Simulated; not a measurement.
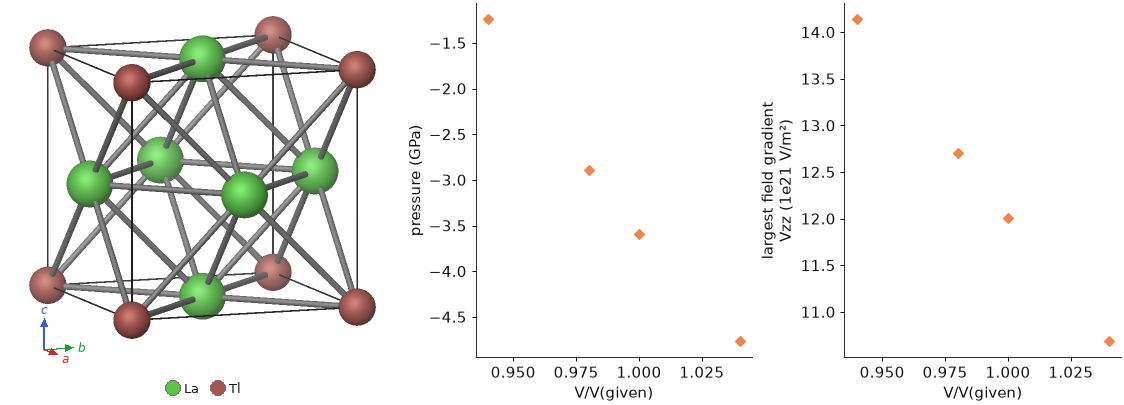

The figure shows the pressure and largest field gradient Vzz against V/V(given) for La₃Tl, space group Pm-3m (No. 221). The conventional cell is drawn beside the plot.

Starting cell:
```cif
data_structure
_symmetry_space_group_name_H-M 'P 1'
_symmetry_Int_Tables_number 1
_cell_length_a 5.0600
_cell_length_b 5.0600
_cell_length_c 5.0600
_cell_angle_alpha 90.000
_cell_angle_beta 90.000
_cell_angle_gamma 90.000
_cell_volume 129.55
loop_
_atom_site_label
_atom_site_type_symbol
_atom_site_fract_x
_atom_site_fract_y
_atom_site_fract_z
_atom_site_occupancy
La1 La 0.00000 0.50000 0.50000 1
La2 La 0.50000 0.00000 0.50000 1
La3 La 0.50000 0.50000 0.00000 1
Tl1 Tl 0.00000 0.00000 0.00000 1
```

Calculation: periodic Kohn-Sham DFT of a crystal at fixed atoms, scaled to the stated factor times the given cell; pressure positive in compression. Level: LDA, no spin-orbit coupling.

| setting | value |
| --- | --- |
| method | all-electron PAW |
| relativity | scalar |
| k mesh | 8×8×8 |
| occupations | Fermi–Dirac |
| smearing width | 0.08 eV |
| nucleus | Gaussian |

V(given) is 32.39 Å³/atom.

The point at V/V(given) 1.01 is left out of the plot. What does the calculation give there?

```json
{"V/V(given)": "1.01", "pressure (GPa)": "-3.911", "largest field gradient Vzz (1e21 V/m²)": "11.671"}
```

Caveats: field gradient without spin-orbit coupling on heavy atoms; no gap: field gradients move with the k mesh; no spin-orbit coupling on heavy atoms; the volumes run don't bracket the minimum of the energy, so any equilibrium value is extrapolated.

Time and hardware: 5 timed runs behind this (inputs of 4 atoms) needed 29 to 45 s of wall time each (median 31 s), on one thread of AMD EPYC 7R43 (Zen 3) or Intel Xeon 6975P-C (Granite Rapids). Launch command: `dft run input.yaml --threads 1 --pin off --max-ram 4096MiB --backend cpu --events-out ev --progress --plain --runs-dir out`. The hosts were shared with other jobs. The program was a development build.
